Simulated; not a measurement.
# Geometry relaxation of WS$_{2}$

System: WS$_{2}$ (6 atoms in the cell).
Method: DFT LDA, scalar-relativistic, plane waves, PAW, no spin polarisation.

The structure derives from a Materials Project entry. Figures and captions count atoms from 1; the log counts them from 0 in places.

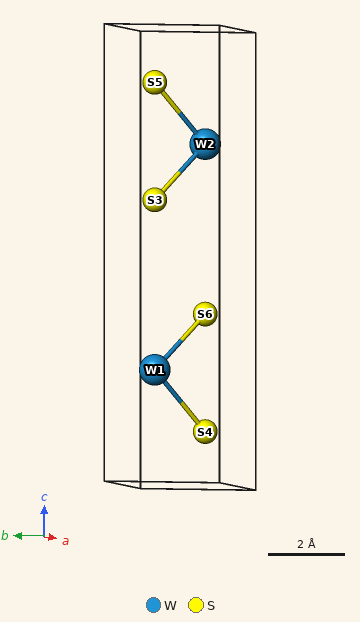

The input geometry (ball-and-stick view of the cell of the calculation, seen at an oblique angle; atoms are numbered from 1 in the order of the input). Near neighbours in the crystal (not all of them lie inside the picture): W has 6 S at 2.39 Å; S has 3 W at 2.39 Å.

The input:
```yaml
crystal:
  lattice:
    - [3.1267849874, 2.8e-09, 0.0]
    - [-1.5633924962, 2.7078752298, 0.0]
    - [0.0, 0.0, 12.162700499]
  atoms:
    - { symbol: W, position: [0.3333333333, 0.6666666667, 0.25] }
    - { symbol: W, position: [0.6666666667, 0.3333333333, 0.75] }
    - { symbol: S, position: [0.3333333333, 0.6666666667, 0.6215753874] }
    - { symbol: S, position: [0.6666666667, 0.3333333333, 0.1215753874] }
    - { symbol: S, position: [0.3333333333, 0.6666666667, 0.8784246126] }
    - { symbol: S, position: [0.6666666667, 0.3333333333, 0.3784246126] }
basis:
  ecutwfc: 420
kpoints:
  mp_grid: { grid: [12, 12, 4] }
hamiltonian:
  xc: lda
scf:
  occupations: { method: gaussian, width: 0.02 }
output:
  forces: true
  stress: true
  eigenvalues: true
  write_density: true
  write_potential: true
  elf: true
  volumetric_format: npy
relax:
  adjacent_minimum: "off"
  f_tol: 0.005
  max_steps: 80
  cell: { stress_tol: 0.05 }
```

Run on 4 threads of AMD EPYC (Zen 3), 189 GiB of memory available, shared host.

Launched with:
```bash
dft run input.yaml --threads 4 --pin off --max-ram 8192MiB --backend cpu --events-out ev --progress --plain --runs-dir out
```

Output:
```
Engine: dft, x86_64-unknown-linux-gnu
Pseudopotentials: kind: paw
Pseudopotential: W, paw, valence charge 14, recommended cutoff 420 eV (normal), W.paw
Pseudopotential: S, paw, valence charge 6, recommended cutoff 420 eV (normal), S.paw
Functional definition: SPW92
  exchange = slater_x
  correlation = pw_c
Crystal: 6 atoms, lattice volume = 102.981 Å³
Basis set: ecut = 420 eV, 2009 PW (Γ)
Bands: 32, of which v1, the nominal top of the filled ones, is band 26 counted from 1 (25 counted from 0)
Symmetry: 24 space group operations
Space group: P63/mmc (ITA 194), of the structure as read, at distance tolerance 4.7e-5 Å
k-points: 57 of 576
Non-local potential: W, projectors of the file, l = 0: 3, l = 1: 2, l = 2: 2, l = 3: 1
Non-local potential: S, projectors of the file, l = 0: 2, l = 1: 2, l = 2: 2
PAW form: soft (Blöchl's): semilocal exchange-correlation on the pseudo side does not see the compensation charge
PAW frozen core: W, regenerated for the run's functional, and the local potential with it (the file was generated under x = pbe(κ = 0.804, μ = 0.2195149727645171), c = pbe(β = 0.06672455060314922))
PAW frozen core: S, regenerated for the run's functional, and the local potential with it (the file was generated under x = pbe(κ = 0.804, μ = 0.2195149727645171), c = pbe(β = 0.06672455060314922))
PAW one-centre angular grid: W, 590 points (default); XC on 64 Gauss nodes
PAW one-centre angular grid: S, 110 points (default); XC on 64 Gauss nodes
Initial density: superposition of atomic densities (neutral atoms: chi_scale 0, normalization atom), corrected by the library's trained network
Initial wavefunctions: pseudopotential atomic-orbital guess
Functional: x = slater, c = lda
SCF iter   1: F=—  HF=-23743.405491 eV  |F-HF|=—  |Δ(HF+E_count)|=         —  Δρ=9.93e-3  dr2=1.49e-1  ethr=1.77e-3  ⟨swp⟩=6.6  Hψ=8653  notcnv=0
preconditioner: auto → Resta (q_TF=auto, 2.435 Å⁻¹)  ε∞=7.7  [insulator: Δε(μ)=0.845 eV  Ē_g=8.467 eV  σ=0.020 eV  W_gap=1.00  n_scr=26 (ndim 8)  ℏωp=22.0 eV  f_vac=0.013  D(μ)=0.00/eV (n_scr^D=0)  ε∞_Penn≈7.7]
SCF iter   2: F=—  HF=-23743.381821 eV  |F-HF|=—  |Δ(HF+E_count)|=   2.37e-2  Δρ=4.04e-3  dr2=7.71e-3  ethr=2.87e-4  ⟨swp⟩=2.6  Hψ=2780  notcnv=0  defer=82
SCF iter   3: F=—  HF=-23743.381348 eV  |F-HF|=—  |Δ(HF+E_count)|=   4.73e-4  Δρ=2.24e-3  dr2=2.62e-3  ethr=1.48e-5  ⟨swp⟩=2.1  Hψ=2229  notcnv=0  defer=82
SCF iter   4: F=—  HF=-23743.381179 eV  |F-HF|=—  |Δ(HF+E_count)|=   1.69e-4  Δρ=2.85e-4  dr2=1.49e-4  ethr=5.04e-6  ⟨swp⟩=2.2  Hψ=2582  notcnv=0  defer=82
SCF iter   5: F=—  HF=-23743.381167 eV  |F-HF|=—  |Δ(HF+E_count)|=   1.25e-5  Δρ=5.55e-5  dr2=5.97e-6  ethr=2.87e-7  ⟨swp⟩=2.0  Hψ=2288  notcnv=0  defer=82
SCF iter   6: F=—  HF=-23743.381168 eV  |F-HF|=—  |Δ(HF+E_count)|=   9.46e-7  Δρ=1.27e-5  dr2=2.17e-7  ethr=1.15e-8  ⟨swp⟩=2.0  Hψ=2617  notcnv=0  defer=82
SCF iter   7: F=-23743.381168 eV  HF=-23743.381168 eV  |F-HF|=9.82e-11  |Δ(HF+E_count)|=   3.85e-8  Δρ=2.10e-6  dr2=5.42e-9  ethr=1.92e-10  ⟨swp⟩=13.7  Hψ=13819  notcnv=0
SCF 1 converged in 7 iterations: F = -23743.381168 eV  dr2 = 5.42e-9
  greatest PAW one-centre occupation: 1.000 electrons in one spin orbital (limit 2), on the W atom at site 1 (counted from 0), in its partial waves of l = 0
relax step   1: F+E_penalty+E_count = -23743.38116781 eV  Δ(F+E_penalty+E_count) = +0.000e0 eV  max|allowed force component| = 1.623e-3 eV/Å  Δτ_max = 0.0000 Å  P = +0.001 GPa  Ω = 102.981 Å³  (7 SCF iters, dr2 threshold 1.00e-7 eV, accepted)
Initial density: handed on by an earlier stage of this run
Initial wavefunctions: pseudopotential atomic-orbital guess (no wavefunctions were taken with the density)
iter 1 solved again at ethr=2.44e-7 eV; its pass at ethr=3.10e-3 eV (dr2=1.27e-4 eV) is discarded
SCF iter   1: F=—  HF=-23743.381167 eV  |F-HF|=—  |Δ(HF+E_count)|=         —  Δρ=2.17e-6  dr2=5.33e-9  ethr=2.44e-7  ⟨swp⟩=3.1  Hψ=13436  notcnv=0
eigensolver tolerance schedule: the retry pair's looser diagonalisation over-reported the residual by 23832.60 of it (diagonalisation noise at an unbounded share of the residual, at the tolerance the schedule requests for it); recorded, not acted on — ethr = c·dr2/N_el stays at c = 1.0e-1
preconditioner: auto → Resta (q_TF=auto, 2.435 Å⁻¹)  ε∞=7.6  [insulator: Δε(μ)=0.844 eV  Ē_g=8.543 eV  σ=0.020 eV  W_gap=1.00  n_scr=26 (ndim 8)  ℏωp=22.0 eV  f_vac=0.007  D(μ)=0.00/eV (n_scr^D=0)  ε∞_Penn≈7.6]
SCF iter   2: F=—  HF=-23743.381168 eV  |F-HF|=—  |Δ(HF+E_count)|=   6.55e-7  Δρ=1.32e-6  dr2=1.68e-9  ethr=1.02e-11  ⟨swp⟩=4.0  Hψ=5205  notcnv=0
SCF iter   3: F=—  HF=-23743.381168 eV  |F-HF|=—  |Δ(HF+E_count)|=  6.84e-10  Δρ=6.07e-7  dr2=4.27e-10  ethr=3.23e-12  ⟨swp⟩=1.1  Hψ=1827  notcnv=0
SCF iter   4: F=-23743.381168 eV  HF=-23743.381168 eV  |F-HF|=1.46e-11  |Δ(HF+E_count)|=  2.47e-10  Δρ=1.63e-7  dr2=2.75e-11  ethr=1.00e-12  ⟨swp⟩=6.4  Hψ=9750  notcnv=0
SCF 2 converged in 4 iterations: F = -23743.381168 eV  dr2 = 2.75e-11
relax step   2: F+E_penalty+E_count = -23743.38116782 eV  Δ(F+E_penalty+E_count) = -1.644e-9 eV  max|allowed force component| = 1.632e-3 eV/Å  Δτ_max = 0.0000 Å  P = +0.001 GPa  Ω = 102.981 Å³  stress off target by 5.34e-3 GPa  SCF on the basis re-selected at this cell (its energy is not comparable with the rows above)  (4 SCF iters)
```

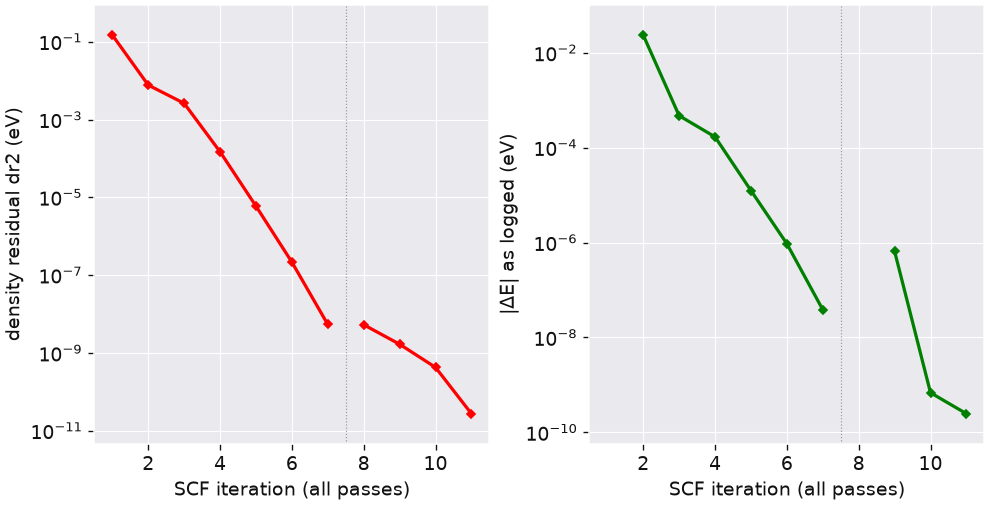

Convergence of the self-consistent field: density residual dr2 and size of the energy change against the SCF iteration. The dotted lines part the SCF passes of the relaxation: geometry steps, rejected trials and re-solves on a re-selected basis. The passes take 7 and 4 iterations.

```
basis re-selected at this cell: Δ(F+E_penalty+E_count) = -1.644e-9 eV, ΔP = +0.000 GPa vs the last step (what re-selecting the basis moved, of the pressure what is left beyond the Pulay correction that the steps carried, after the strain that the cell walked since its last selection, with what the two solves' SCF thresholds leave and, on support functions, any second-order correction that the steps lacked; it is no measure of the basis error at this ecutwfc). This SCF's stress stands 5.34e-3 GPa from its target on what of the cell is left free (relax.cell.stress_tol is 5.00e-2 GPa) and its largest allowed force component is 1.63e-3 eV/Å (relax.f_tol is 5.00e-3 eV/Å): within both
SCF converged after 4 iterations
Free energy (F): -23743.381168 eV
Harris-Foulkes:  -23743.381168 eV  (|F-HF|=1.46e-11)
Internal energy: -23743.381168 eV  (E = F + TS)
E sigma→0 (E₀):  -23743.381168 eV
Fermi energy:    12.473098 eV
--- Per-component energies (eV) ---
  E_band       = -358.889221
  E_kinetic    = 1340.382667
  E_local      = -3429.447483  (includes V_loc(G=0)·N_el)
  E_nonlocal   = 130.611339
  E_hartree    = 1358.722636
  E_xc         = -919.676575
  E_vxc        = -834.681755  (∫ρ·V_xc dr)
  E_paw        = -18894.945779  (= ΣΔE_a)
  E_vpaw       = -283.199204  (= ΣTr[D̂ρ^β])
  E_aug_tail   = -0.000130  (compensation charges beyond the density's cutoff)
  E_ewald      = -3330.206937
  E_core_change = 1.179096  (= ΣΔE_core)
  E_smearing   = -0.000000  (= −TS)
  E_closure    = -0.000000  (closes the sum)
  Σ components = -23743.381168   (vs F -23743.381168, Δ=0.00e0)
--- Forces (eV/Å), atoms counted from 1 ---
  atom   1  W     -0.00000000    -0.00000000    -0.00000000
  atom   2  W      0.00000000     0.00000000     0.00000000
  atom   3  S     -0.00000000    -0.00000000    -0.00163181
  atom   4  S      0.00000000     0.00000000    -0.00163181
  atom   5  S     -0.00000000    -0.00000000     0.00163181
  atom   6  S      0.00000000     0.00000000     0.00163181
  max |Σ_I F_I| component: 1.85e-17 eV/Å
--- Stress (GPa, compression-positive) ---
        0.003993       0.000000      -0.000000
        0.000000       0.003993      -0.000000
       -0.000000      -0.000000      -0.005340
  P = ⅓ Tr σ = 0.0009 GPa (0.009 kbar)
--- Band table (eV; the first three rows and the last of 57) ---
  k-point 0: bands = ["-62.4667", "-62.4667", "-26.7933", "-26.7932", "-26.5743", "-26.5743", "-26.5743", "-26.5743", "-3.7497", "-3.4824", "-2.1490", "-1.6326", "4.1635", "5.3473", "7.9949", "8.4601", "8.4601", "8.4750", "8.4750", "9.7445", "9.7445", "9.8045", "9.8045", "10.6015", "10.6479", "12.0515", "14.3623", "14.3623", "14.3720", "14.3720", "14.4406", "14.4406"]
  k-point 1: bands = ["-62.4667", "-62.4667", "-26.7933", "-26.7933", "-26.5743", "-26.5743", "-26.5743", "-26.5743", "-3.7178", "-3.5313", "-2.0664", "-1.7040", "4.3027", "5.1173", "8.3117", "8.4623", "8.4623", "8.4728", "8.4728", "9.7533", "9.7533", "9.7957", "9.7957", "9.8446", "11.2669", "11.9712", "14.3589", "14.3589", "14.3594", "14.3594", "14.4834", "14.4834"]
  k-point 2: bands = ["-62.4666", "-62.4666", "-26.7933", "-26.7933", "-26.5743", "-26.5743", "-26.5743", "-26.5743", "-3.6326", "-3.6326", "-1.8800", "-1.8800", "4.6707", "4.6707", "8.4675", "8.4675", "8.4675", "8.4675", "9.0232", "9.0232", "9.7745", "9.7745", "9.7745", "9.7745", "11.7172", "11.7172", "14.3541", "14.3541", "14.3541", "14.3541", "14.5621", "14.5621"]
  k-point 56: bands = ["-62.4419", "-62.4419", "-26.8789", "-26.8789", "-26.8384", "-26.8384", "-26.7066", "-26.7066", "-0.9198", "-0.9198", "-0.8876", "-0.8876", "5.3165", "5.3165", "5.7779", "5.7779", "6.7070", "6.7070", "7.1866", "7.1866", "8.2292", "8.2292", "8.8874", "8.8874", "11.3038", "11.3038", "13.3230", "13.3230", "14.4952", "14.4952", "15.4905", "15.4905"]
--- Relaxed structure (1 steps of the walk, 1 accepted, 1 SCFs on fresh bases) ---
  F+E_penalty+E_count = -23743.38116782 eV   max|allowed force component| = 1.632e-3 eV/Å   (the final SCF, on the basis selected at the relaxed cell)
  cell:  # Å, volume = 102.9809 Å³
    - [3.12678498736524, 2.843375804577182e-9, 0.0]
    - [-1.5633924961450554, 2.7078752298084154, 0.0]
    - [0.0, 0.0, 12.162700499]
  atoms:
    - { symbol: W, position: [0.3333333333333333, 0.6666666666666666, 0.25000000000000006] }
    - { symbol: W, position: [0.6666666666666666, 0.3333333333333333, 0.7500000000000002] }
    - { symbol: S, position: [0.3333333333333333, 0.6666666666666666, 0.6215753874000001] }
    - { symbol: S, position: [0.6666666666666666, 0.3333333333333333, 0.12157538740000003] }
    - { symbol: S, position: [0.3333333333333333, 0.6666666666666666, 0.8784246126000002] }
    - { symbol: S, position: [0.6666666666666666, 0.3333333333333333, 0.37842461260000004] }
```

Trajectory as extended XYZ (Å, eV, eV/Å), 2 frames, from step=1 to step=2:
```
6
Lattice="3.1268 0.0000 0.0000 -1.5634 2.7079 0.0000 0.0000 0.0000 12.1627" Properties=species:S:1:pos:R:3:forces:R:3 step=1 energy=-23743.38117 pressure_GPa=0.00
W     0.0000    1.8053    3.0407    0.0000   0.0000   0.0000
W     1.5634    0.9026    9.1220    0.0000   0.0000   0.0000
S     0.0000    1.8053    7.5600    0.0000   0.0000  -0.0016
S     1.5634    0.9026    1.4787    0.0000   0.0000  -0.0016
S     0.0000    1.8053   10.6840    0.0000   0.0000   0.0016
S     1.5634    0.9026    4.6027    0.0000   0.0000   0.0016
6
Lattice="3.1268 0.0000 0.0000 -1.5634 2.7079 0.0000 0.0000 0.0000 12.1627" Properties=species:S:1:pos:R:3:forces:R:3 step=2 energy=-23743.38117 pressure_GPa=0.00
W     0.0000    1.8053    3.0407    0.0000   0.0000   0.0000
W     1.5634    0.9026    9.1220    0.0000   0.0000   0.0000
S     0.0000    1.8053    7.5600    0.0000   0.0000  -0.0016
S     1.5634    0.9026    1.4787    0.0000   0.0000  -0.0016
S     0.0000    1.8053   10.6840    0.0000   0.0000   0.0016
S     1.5634    0.9026    4.6027    0.0000   0.0000   0.0016
```

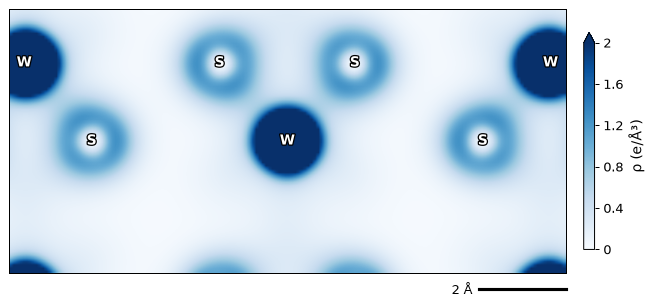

Valence electron density on the (110) plane of the conventional cell. The plane passes through W and S nuclei. W–S (2.39 Å): ρ is about 0.65 e/Å³ halfway. Away from the nuclei the density in this plane falls to 0.02 e/Å³ at its lowest. In a PAW calculation such maps are meaningful between the atoms, not at the nuclei.

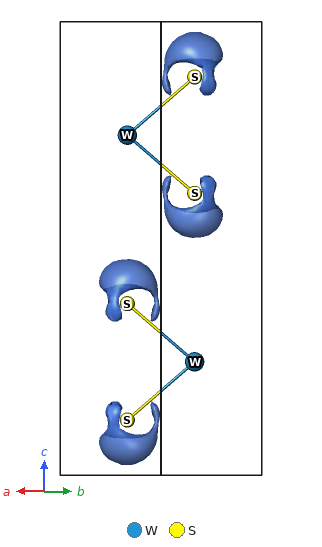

Isosurface of the ELF at 0.85 (blue), seen along [110]. Core shells and regions of very low density are left out. Sticks mark near contacts. The outline is the cell set on symmetry axes. Values along some short contacts: W–S (2.39 Å): the ELF is about 0.50 at the midpoint.

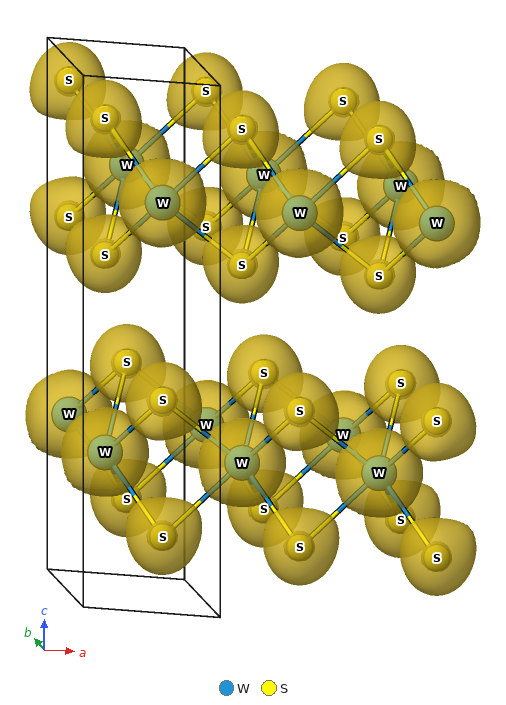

Isosurface of the valence charge density (pseudo) at 0.8 e/Å³ (yellow), seen slightly off an axis. Sticks mark near contacts. The outline is the cell set on symmetry axes. At this value the density breaks into separate islands; it holds about 55 % of the electrons treated as valence (semicore included). It is pinched off along the W–S (2.39 Å) contacts. On the grid the lowest density along these lines, outside the cores, is 0.65 e/Å³ (W–S, 2.39 Å).

Key numbers:

```json
{"quantity": "outcome", "value": "converged"}
{"quantity": "space group (tolerance 0.01 Å)", "value": "P6₃/mmc (194)"}
{"quantity": "electrons treated", "value": "52"}
{"quantity": "free energy", "value": "−23743.3812 eV"}
{"quantity": "Fermi energy", "value": "12.473 eV"}
{"quantity": "gap on the k-point mesh", "value": "0.84 eV"}
{"quantity": "pressure", "value": "0.00 GPa"}
{"quantity": "final volume", "value": "102.98 Å³"}
{"quantity": "largest force (length of the vector) at the end", "value": "0.002 eV/Å"}
{"quantity": "final cell", "value": "a = 3.127 Å, b = 3.127 Å, c = 12.163 Å, α = 90.00°, β = 90.00°, γ = 120.00°"}
{"quantity": "wall time", "value": "17 s (CPU time 45 s)"}
{"quantity": "peak memory", "value": "0.52 GiB"}
```

Notes:

Spin–orbit coupling is left out, which matters for W.
